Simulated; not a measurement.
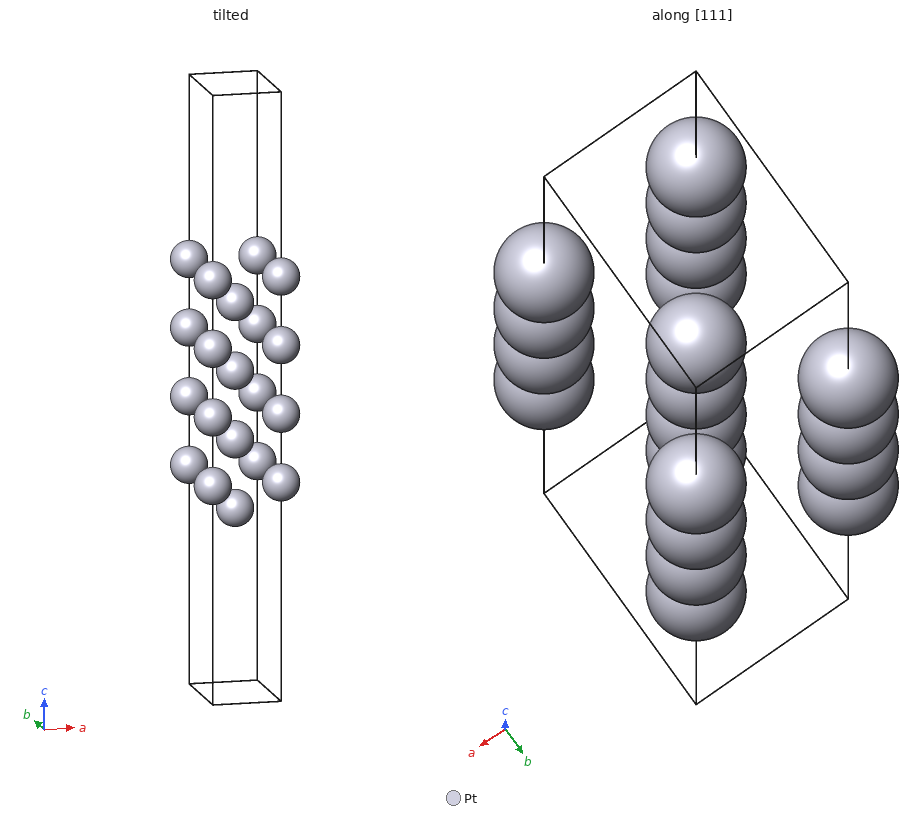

The figure gives a spheres-only picture of the atoms, viewed slightly off an axis and along [111]. The simulation cell is outlined; an atom on or near a face, edge or corner is repeated at each equivalent position. Cell: a = 2.786 Å, b = 3.940 Å, c = 24.752 Å, α = 90.00°, β = 90.00°, γ = 90.00°.

- The element is platinum.
- The cell holds eight atoms.

Starting structure: a structure based on an entry of the Crystallography Open Database, from which, or from its relaxed cell, a slab was cut. Earlier steps of the study, as a rule a relaxation of our own, may have changed the cell and positions, so they can lie some per cent off the listed ones. A calculation with the program used it as input.

At this level of theory the run's own cell isn't at rest (forces up to 1.0 eV/Å), so its distances can differ from those at equilibrium, the more so the softer the solid.

The r2SCAN single point behind this (8 atoms in its input) took 1.8 min of wall time on 2 threads of Arm Neoverse V1, with a peak memory of 1.4 GiB. The host was shared with other jobs. The program was a development build.
